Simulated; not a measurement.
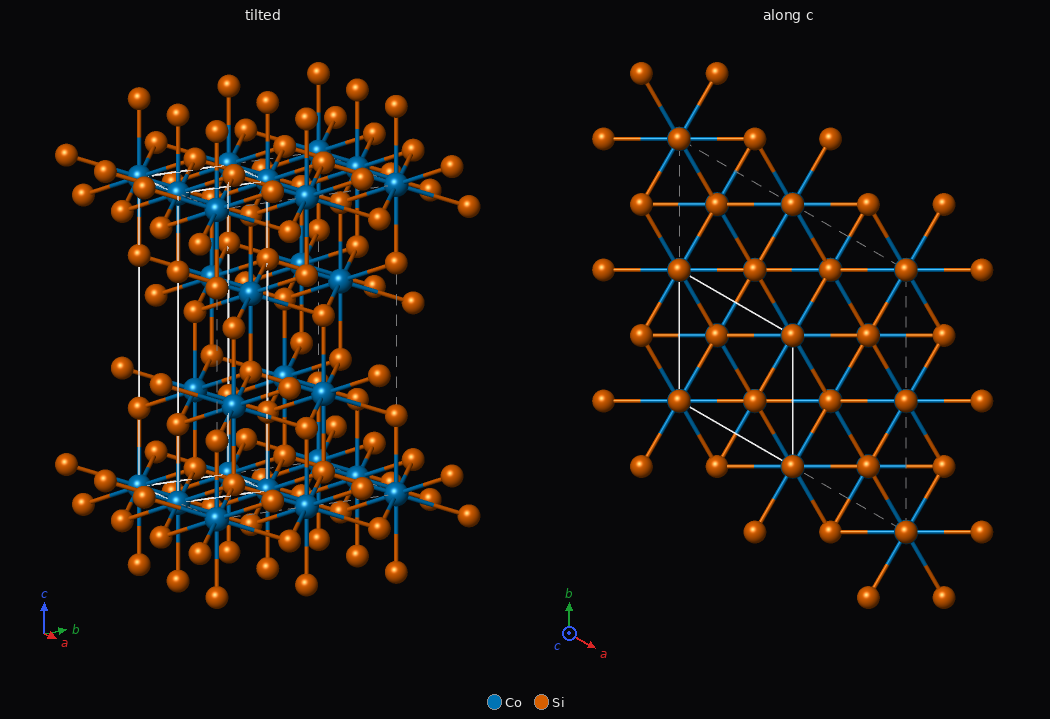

A ball-and-stick rendering, viewed slightly off an axis and along the c axis. The solid box is one conventional unit cell, and 2×2×1 cells are shown. A few atoms beyond the faces are included.

CoSi2, space group R-3m (No. 166), a = 3.87 Å, b = 3.87 Å, c = 9.16 Å, α = 90.00°, β = 90.00°, γ = 120.00°.

Calculation details: DFT PBE, scalar-relativistic, plane waves, PAW; plane waves up to 420 eV, k-points about 0.22 Å⁻¹ apart, Gaussian smearing of 0.1 eV, no spin polarisation (a spin-restricted run, not always the ground state).

> What is the band gap, if any?

No gap: in this calculation bands cross the Fermi level.

> What pressure does the calculation give for this cell?

The computed pressure is -4.4 GPa (stretched: it would shrink). The stress isn't hydrostatic: its largest component is 6.7 GPa in size.

The cell started as a structure based on an entry of the Materials Project. The cell was then strained or its atoms displaced on purpose. It was run through an electronic-structure code as a DFT input.

At this level of theory the run's own cell isn't at rest (stretched, at -4 GPa), so its distances can differ from those at equilibrium, the more so the softer the solid.

Cost: the PBE single point behind this (3 atoms in its input) took 2.6 s of wall time on 4 threads of Arm Neoverse V1, with a peak memory of 0.44 GiB. Command: `dft run input.yaml --threads 4 --pin off --max-ram 8192MiB --backend cpu --events-out ev --progress --plain --runs-dir out`. The host was shared, and the program was a development build.
